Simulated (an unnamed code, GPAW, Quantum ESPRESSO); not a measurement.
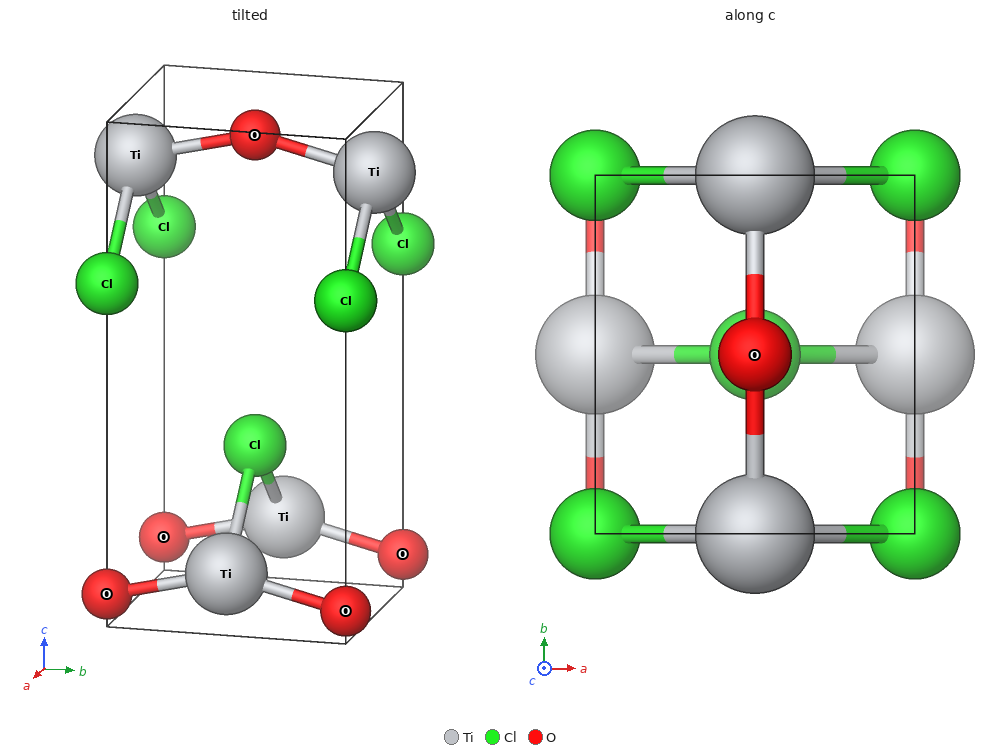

TiClO, space group Pmmn (No. 59), a = 3.380 Å, b = 3.790 Å, c = 8.030 Å, α = 90.00°, β = 90.00°, γ = 90.00° (17.14 Å³/atom). Crystal structure, ball-and-stick style, seen slightly off an axis and along the c axis. Atoms at the boundary of the conventional unit cell (the box) are drawn once for each face, edge or corner they touch. The cell is a structure as deposited in the Crystallography Open Database.

The cell was scaled uniformly, at fixed shape and fractional positions, in three programs or potential sets. Alike in all runs: functional PBE; k mesh 8 × 7 × 4 on the run's cell of 6 atoms; occupations fermi-dirac, width 0.05 eV; no spin polarisation; no spin-orbit coupling.

Energies from GPAW (PAW data 1.2.1):

```tsv
volume (Å³/atom)	E − E(lowest point) (meV/atom)
16.116	46.41
16.459	26.22
16.801	12.15
17.144	3.59
17.487	0.00
17.830	0.88
18.173	5.80
```

Q: What equilibrium volume and bulk modulus do these points give?

A: V0 = 17.59 Å³/atom, B0 = 104 GPa and B0′ = 4.3. V0 lies 2.6 % above the volume of the cell as given.

The same fit in all programs:

| program | V0 (Å³/atom) | B0 (GPa) | B0′ |
| --- | --- | --- | --- |
| GPAW (PAW data 1.2.1) | 17.59 | 104 | 4.3 |
| unnamed-code LAPW (all-electron) | ? | ? | ? |
| Quantum ESPRESSO (SSSP 1.3 efficiency) | 17.49 | 104 | 4.3 |

Q: Estimate the row of unnamed-code LAPW (all-electron).

A: V0 = 17.50 Å³/atom, B0 = 104 GPa and B0′ = 4.3. The other rows span 17.49 to 17.59 Å³/atom and 104 to 104 GPa.

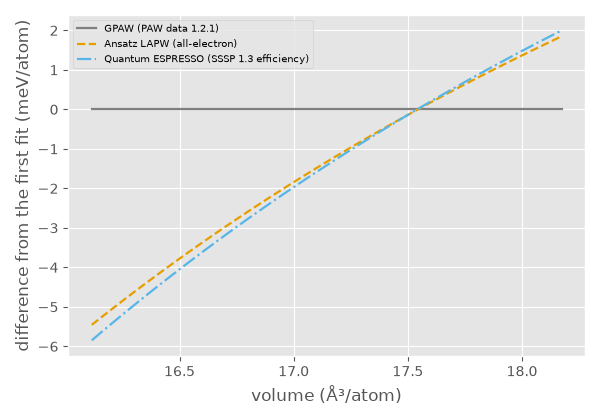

Each fitted curve, counted from its own minimum, less that of GPAW (PAW data 1.2.1). With one functional throughout, the spread comes from potentials, basis sets and numerical settings; B0′ is uncertain by a few tenths over so narrow a range.

Caveat: the cell was scaled at fixed shape and fractional positions, which overstates the stiffness of a crystal with free parameters, most of all of layers and chains; GGAs such as PBE, without a dispersion term, bind van der Waals layers too weakly, while LDA tends to overbind them.

Wall time of the runs with 6 atoms in the input: PBE equation of state in the unnamed code, 2.8 min on 4 threads of AMD EPYC 9R14 (Zen 4). The hosts were shared with other jobs. The unnamed code was a development build. Quantum ESPRESSO was version 7.5.
